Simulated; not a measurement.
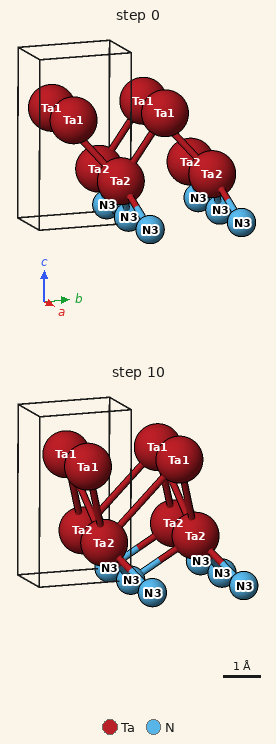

The structure of solid Ta2N (set up in P1) before (top) and after (bottom) a relaxation, at one scale.

Style: ball-and-stick. Shown: the cell of the calculation, repeated 2 × 2 × 1 with one cell outlined, slightly off an axis.

Case: all atoms moved at random, sigma 0.25 Å for each component, cell strained at random, sigma 0.06; relaxed back.

All numbers below come from DFT PBEsol, scalar-relativistic, plane waves, PAW.

Input
```yaml
crystal:
  lattice:
    - [2.6862403415, 0.0051797771, 0.0213482906]
    - [-1.3386343522, 2.8918381219, -0.0394833594]
    - [0.0334463008, -0.0521177627, 4.7582358719]
  atoms:
    - { symbol: Ta, position: [0.6774145943, 0.2104656749, 0.685705842] }
    - { symbol: Ta, position: [0.3110362283, 0.8167030472, 0.2768180337] }
    - { symbol: "N", position: [0.0115491773, -0.0271687221, 0.0374761244] }
basis:
  ecutwfc: 420
kpoints:
  mp_grid: { grid: [12, 12, 8] }
hamiltonian:
  xc: pbesol
scf:
  occupations: { method: gaussian, width: 0.15 }
output:
  forces: true
  stress: true
  eigenvalues: true
relax:
  adjacent_minimum: "off"
  f_tol: 0.01
  max_steps: 80
```

Run as
```bash
dft run input.yaml --threads 2 --pin off --max-ram 5120MiB --backend cpu --events-out ev --progress --plain --runs-dir out
```

> Describe what moved and what it gained.

After 7 accepted moves (10 points after the start) the energy has fallen by 4.772 eV per cell of the calculation. The largest force component goes from 14 to 0.00032 eV/Å. The line search rejected the trial steps at points 7, 9 of the run, counted from 0. 1 step only repeated the SCF at the same geometry. The largest move is that of Ta2, 0.59 Å roughly along −b. By element the largest moves are Ta 0.59 Å, N 0.21 Å. The cell stays as it was. Among the contacts that change: Ta1–Ta2 3.134 → 4.063 Å, Ta1–Ta2 (another image) 3.721 → 2.877 Å, Ta1–Ta2 (another image) 2.287 → 3.099 Å, Ta1–N3 2.743 → 2.186 Å. New near contacts form, among them: Ta1–N3 (2.74 → 2.19 Å), Ta2–N3 (2.69 → 2.19 Å). Among the angles between lasting bonds that change: Ta2–Ta1–N3 127.5° → 95.7°, Ta1–Ta2–N3 141.5° → 158.6°, Ta2–Ta1–N3 124.5° → 109.6°. The space group (tolerance 0.01 Å) goes from P1 (No. 1) to P-1 (No. 2). Cost: 3.7 min on 2 threads of Arm Neoverse V1 (shared host), peak memory 0.66 GiB.
